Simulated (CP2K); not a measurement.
**Sb: 6 runs along one coordinate**

System: Sb (P6₃/mmc, 2 atoms in the cell).
Method: Kohn-Sham DFT of a periodic cell, PBE, GTH-PBE with UZH-TZVP basis, no spin polarisation (CP2K 2026.2).

The 6 runs differ only in the geometry, by an even scaling of the cell at fixed fractional positions. The structure derives from a Materials Project entry.

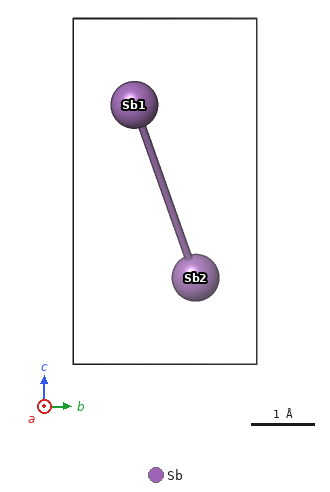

Figure 1. The structure of run 4 (ball-and-stick view of the cell of the calculation, along the a axis; atoms are numbered from 1 in the order of the input).

## Input of run 4
```
&GLOBAL
  PROJECT sb_eos
  RUN_TYPE ENERGY_FORCE
  PRINT_LEVEL LOW
&END GLOBAL
&FORCE_EVAL
  METHOD QS
  STRESS_TENSOR ANALYTICAL
  &DFT
    BASIS_SET_FILE_NAME BASIS_MOLOPT_UZH
    POTENTIAL_FILE_NAME POTENTIAL_UZH
    WFN_RESTART_FILE_NAME previous-RESTART.kp
    &MGRID
      CUTOFF 450
      REL_CUTOFF 60
      NGRIDS 4
    &END MGRID
    &QS
      METHOD GPW
      EPS_DEFAULT 1.0E-10
    &END QS
    &KPOINTS
      SCHEME MONKHORST-PACK 9 9 5
      GAMMA_CENTERED T
      SYMMETRY T
      SYMMETRY_BACKEND SPGLIB
    &END KPOINTS
    &SCF
      SCF_GUESS RESTART
      EPS_SCF 1.0E-6
      MAX_SCF 100
      ADDED_MOS 10
      CHOLESKY OFF
      EPS_EIGVAL 1.0E-7
      &DIAGONALIZATION ON
        ALGORITHM STANDARD
      &END DIAGONALIZATION
      &MIXING ON
        METHOD BROYDEN_MIXING
        ALPHA 0.4
        BETA 1.5
        NBUFFER 8
      &END MIXING
      &SMEAR ON
        METHOD FERMI_DIRAC
        ELECTRONIC_TEMPERATURE 580.23
      &END SMEAR
    &END SCF
    &XC
      &XC_FUNCTIONAL PBE
      &END XC_FUNCTIONAL
    &END XC
    &PRINT
      &KPOINTS ON
      &END KPOINTS
      &MULLIKEN ON
      &END MULLIKEN
      &MO ON
        ENERGIES T
        OCCUPATION_NUMBERS T
        &EACH
          QS_SCF 0
        &END EACH
        ADD_LAST NUMERIC
      &END MO
    &END PRINT
  &END DFT
  &SUBSYS
    &CELL
      A 3.3767485125 0.0000000000 0.0000000000
      B -1.6883742563 2.9243499940 0.0000000000
      C 0.0000000000 0.0000000000 5.5063879352
      PERIODIC XYZ
    &END CELL
    &COORD
      SCALED
      Sb  0.6666666667 0.3333333333 0.7500000000
      Sb  0.3333333333 0.6666666667 0.2500000000
    &END COORD
    &KIND Sb
      BASIS_SET TZVP-MOLOPT-PBE-GTH-q5
      POTENTIAL GTH-PBE-q5
    &END KIND
    &PRINT
      &ATOMIC_COORDINATES ON
      &END ATOMIC_COORDINATES
      &CELL ON
      &END CELL
    &END PRINT
  &END SUBSYS
  &PRINT
    &FORCES ON
    &END FORCES
    &STRESS_TENSOR ON
    &END STRESS_TENSOR
  &END PRINT
&END FORCE_EVAL
```

Command:
```bash
OMP_NUM_THREADS=1 cp2k.psmp -i sb_eos.inp -o sb_eos.out
```

Run 2 differs from it as follows:
```diff
-      A 3.3767485125 0.0000000000 0.0000000000
-      B -1.6883742563 2.9243499940 0.0000000000
-      C 0.0000000000 0.0000000000 5.5063879352
+      A 3.3091953418 0.0000000000 0.0000000000
+      B -1.6545976709 2.8658472321 0.0000000000
+      C 0.0000000000 0.0000000000 5.3962304974
```

## Results, with one run withheld

| run | volume per atom (Å³) | free energy per atom, from the lowest run given (meV) | pressure (GPa) |
| --- | --- | --- | --- |
| 1 | 25.055 | 64.30 | 7.97 |
| 2 | 25.588 | ? | ? |
| 3 | 26.121 | 23.53 | 4.45 |
| 4 | 27.187 | 3.51 | 1.67 |
| 5 | 27.720 | 0.00 | 0.46 |
| 6 | 28.253 | 0.34 | −0.65 |

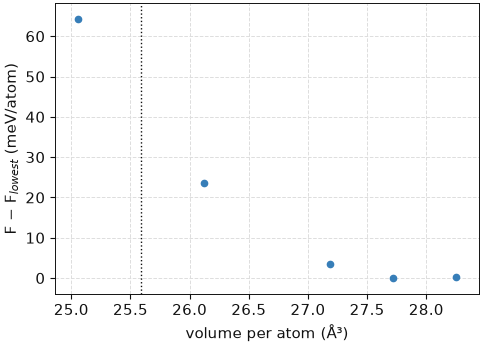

Figure 2. Free energy per atom of the runs given; the dotted line marks run 2.

Fit the runs given and predict run 2.

A cubic polynomial in V^(−2/3) (the Birch–Murnaghan form), fitted to the 5 runs given, misses them by at most 0.02 meV per atom. With x = V^(−2/3) − 0.11159 Å⁻², it reads F = 8.2109 + 5722.2 x + 9.6691e+05 x² + 1.3939e+06 x³ (meV per atom). At run 2 it gives 41.05 meV per atom, and the run itself gives 41.00. The slope of the fit gives a pressure −dF/dV of 6.10 GPa there, and the run prints 6.09 GPa. The fit has its minimum at 27.937 Å³ per atom, where V d²F/dV² gives 57.4 GPa. Cell shape and fractional positions are held, so this is the stiffness under even scaling; the relaxed bulk modulus wasn't computed.

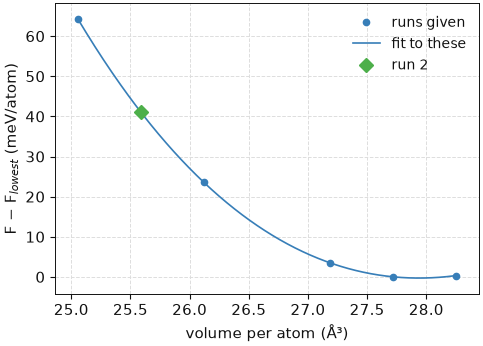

Figure 3. The fit and the withheld run.

## Some lines of the output (run 2)
```
[...]
 CELL| Volume [angstrom^3]:                                            51.175952
 CELL_REF| Volume [angstrom^3]:                                        51.175952
                        Smear method:                                FERMI_DIRAC
  Step     Update method      Time    Convergence         Total energy    Change
  Fermi energy:                                                 0.25645196718016
  Total energy:                                               -11.03786770858903
  Total energy (extrapolated to T->0):                        -11.03768389437993
 MO| E(Fermi):            0.256452 a.u.          6.978413 eV
 MO| Band gap:            0.048767 a.u.          1.327019 eV
 MO| Band gap:            0.033180 a.u.          0.902873 eV
 MO| Band gap:            0.068952 a.u.          1.876284 eV
 MO| Band gap:            0.017484 a.u.          0.475771 eV
 MO| Band gap:            0.105899 a.u.          2.881662 eV
 MO| Band gap:            0.055388 a.u.          1.507177 eV
```

Run times: 6 timed runs behind this (PBE single point; inputs of 2 atoms) took 9.8 to 12 s of wall time each (median 11 s), on one thread of Arm Neoverse V1. The hosts were shared, so the times are rough.
